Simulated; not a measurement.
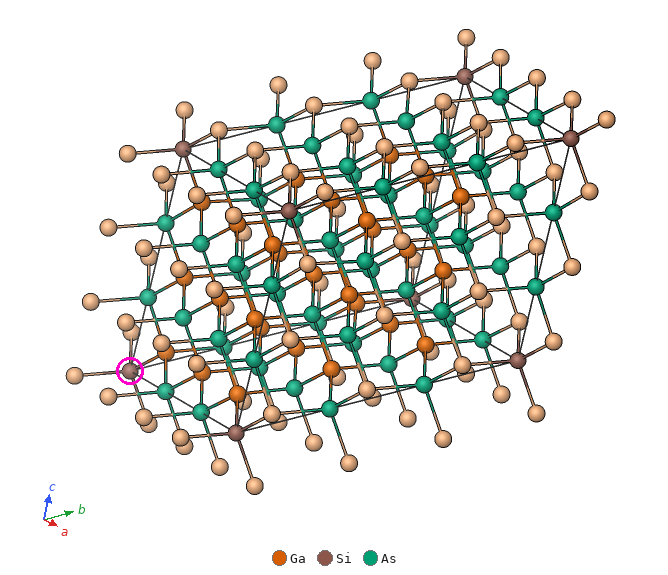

This ball-and-stick model is shown slightly off an axis. Atoms at the boundary of the simulation cell (the box) are drawn once for each face, edge or corner they touch. Bonded atoms from the next cells complete the picture, in fainter colours.

The cell measures a = 11.887 Å, b = 11.887 Å, c = 11.887 Å, α = 60.00°, β = 60.00°, γ = 60.00°.

Bonds shown: As–Ga up to 3.06 Å, Ga–Si up to 2.97 Å (cut-off distances).

The composition is Ga$_{27}$SiAs$_{26}$.

> What is the coordination of As?

Four Ga in a tetrahedral arrangement at about 2.4 Å.

> What is the environment of the ringed atom?

It is the only silicon atom in the cell, bonded to four Ga in a tetrahedral arrangement at about 2.4 Å.

> Is the bonded network molecular, chain-like, layered or three-dimensional?

The bonds build a three-dimensional framework.

The structure was taken from a structure listed in the Materials Project, repeated into a supercell with a point defect put in. The atoms were relaxed in a fixed cell with DFT LDA, scalar-relativistic, plane waves, PAW.

The LDA relaxation behind this (54 atoms in its input) took 20 min on 8 threads of Intel Xeon at 2.5 GHz (Skylake/Cascade Lake), with a peak memory of 15 GiB. The host was shared, so the time is rough. The program was a development build.
